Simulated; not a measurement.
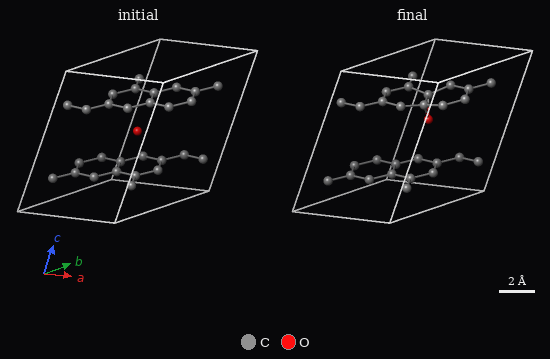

The structure of a defect cell of composition C₂₈O before (left) and after (right) a relaxation, at one scale.

The picture is a ball-and-stick view of the cell of the calculation, reduced to other axes (origin shifted), seen from a free direction. Lengths and directions refer to the drawn axes.

Case: O interstitial, charge +0, atoms relaxed.

Theory: DFT PBE, scalar-relativistic, plane waves, PAW. Set-up: plane-wave cutoff 420 eV; k-point mesh 4 × 4 × 4; occupations gaussian; smearing width 0.1 eV; no spin polarisation; atoms relaxed in a fixed cell; force threshold 0.02 eV/Å; at most 60 steps.

### Summarise the run.

Over 12 geometry steps the energy falls by 2.747 eV per cell of the calculation. Largest force component: 0.4 eV/Å at the start, 0.016 eV/Å at the end. The atom that moves furthest is the O atom (1.25 Å along [2 1 2]). Largest moves by element: O 1.25 Å, C 0.21 Å. The lattice vectors keep their values. Near-neighbour distances that change, for instance: C–O 2.477 → 1.463 Å, C–C 1.424 → 1.497 Å, C–C 1.424 → 1.462 Å, C–C 1.424 → 1.392 Å. New near contacts form: C–O (2.47 → 1.46 Å), C–O (2.48 → 1.46 Å).

Limits of the set-up: the periodic images lie only 6.5 Å apart, so the values are limited by the cell's size.

Cost: the PBE relaxation behind this (29 atoms in its input) needed 3.5 min of wall time on 4 threads of Intel Xeon 6975P-C (Granite Rapids), with a peak memory of 1.5 GiB. Command: `dft run input.yaml --threads 4 --pin off --max-ram 10240MiB --backend cpu --events-out ev --progress --plain --runs-dir out`. The host was shared, so the time is rough. The program was a development build.
